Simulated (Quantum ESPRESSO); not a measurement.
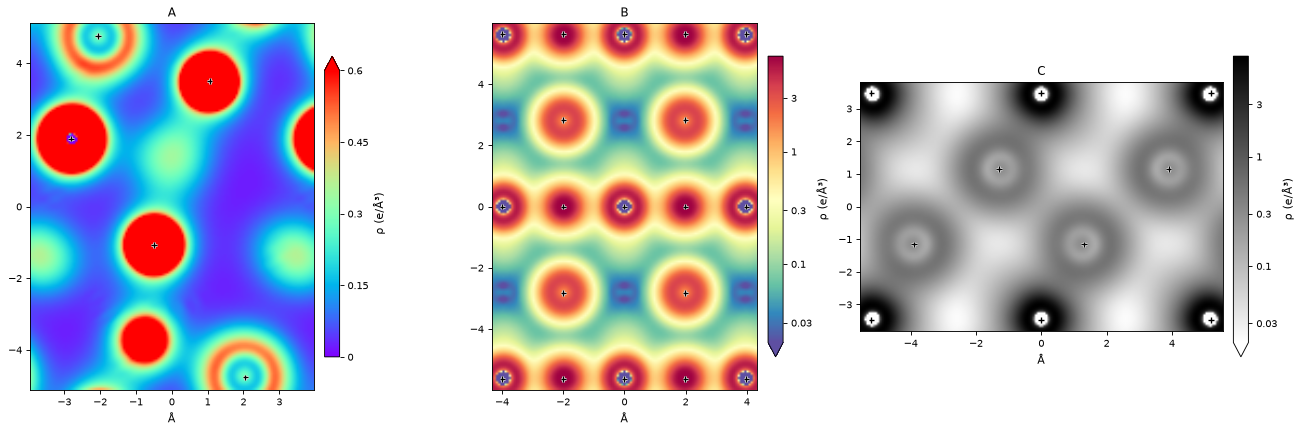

The valence electron density of 3 systems, each on a plane through atoms (crosses mark nuclei in the plane).

Theory: Quantum ESPRESSO 7.5, Kohn-Sham DFT of a periodic cell, PBEsol, GBRV 1.5 PBEsol.

System 1: Te₂Pt, the (110) plane of the conventional cell. Space group P-3m1; not relaxed (largest force 1.0 eV/Å); computed pressure about 5 GPa in this cell.

```cif
data_structure
_symmetry_space_group_name_H-M 'P 1'
_symmetry_Int_Tables_number 1
_cell_length_a 4.0100
_cell_length_b 4.0100
_cell_length_c 5.2010
_cell_angle_alpha 90.000
_cell_angle_beta 90.000
_cell_angle_gamma 120.000
_cell_volume 72.43
loop_
_atom_site_label
_atom_site_type_symbol
_atom_site_fract_x
_atom_site_fract_y
_atom_site_fract_z
_atom_site_occupancy
Pt1 Pt 0.00000 0.00000 0.00000 1
Te1 Te 0.66667 0.33333 0.75000 1
Te2 Te 0.33333 0.66667 0.25000 1
```

System 2: KTaO₃, the (011) plane of the conventional cell. Space group Pm-3m.

```cif
data_structure
_symmetry_space_group_name_H-M 'P 1'
_symmetry_Int_Tables_number 1
_cell_length_a 3.9883
_cell_length_b 3.9883
_cell_length_c 3.9883
_cell_angle_alpha 90.000
_cell_angle_beta 90.000
_cell_angle_gamma 90.000
_cell_volume 63.44
loop_
_atom_site_label
_atom_site_type_symbol
_atom_site_fract_x
_atom_site_fract_y
_atom_site_fract_z
_atom_site_occupancy
Ta1 Ta 0.00000 0.00000 0.00000 1
K1 K 0.50000 0.50000 0.50000 1
O1 O 0.00000 0.00000 0.50000 1
O2 O 0.00000 0.50000 0.00000 1
O3 O 0.50000 0.00000 0.00000 1
```

System 3: ZnCdTe, the (011) plane of the conventional cell. Space group Cc; a structure from a database of computed crystals, not necessarily the ambient phase; computed pressure about −4 GPa in this cell.

```cif
data_structure
_symmetry_space_group_name_H-M 'P 1'
_symmetry_Int_Tables_number 1
_cell_length_a 7.2208
_cell_length_b 7.3143
_cell_length_c 6.8632
_cell_angle_alpha 90.000
_cell_angle_beta 116.990
_cell_angle_gamma 90.000
_cell_volume 323.00
loop_
_atom_site_label
_atom_site_type_symbol
_atom_site_fract_x
_atom_site_fract_y
_atom_site_fract_z
_atom_site_occupancy
Te1 Te 0.33583 0.37905 0.77839 1
Te2 Te 0.83583 0.87905 0.77839 1
Te3 Te 0.33583 0.62095 0.27839 1
Te4 Te 0.83583 0.12095 0.27839 1
Cd1 Cd 0.36047 0.92195 0.57928 1
Cd2 Cd 0.86047 0.42195 0.57928 1
Cd3 Cd 0.36047 0.07805 0.07928 1
Cd4 Cd 0.86047 0.57805 0.07928 1
Zn1 Zn 0.31542 0.26739 0.39233 1
Zn2 Zn 0.81542 0.76739 0.39233 1
Zn3 Zn 0.31542 0.73261 0.89233 1
Zn4 Zn 0.81542 0.23261 0.89233 1
```

Which map belongs to which system?

Panel A is system 3, ZnCdTe: the plane holds Te, Cd and Zn. Cd–Te (2.97 Å): ρ at the midpoint is about 0.26 e/Å³. Panel B is system 2, KTaO₃: the plane holds Ta, K and O. Ta–O (1.99 Å): the density is about 0.84 e/Å³ at the midpoint. Panel C is system 1, Te₂Pt: the plane holds Pt and Te. Te–Pt (2.66 Å): ρ is about 0.51 e/Å³ halfway.

Cost: 3 timed runs behind this (PBEsol single point; inputs of 3 to 6 atoms) took 25 s to 4.5 min of wall time each, on 2 MPI ranks of Arm Neoverse V2 or Intel Xeon 6975P-C (Granite Rapids). The hosts were shared, so the times are rough.
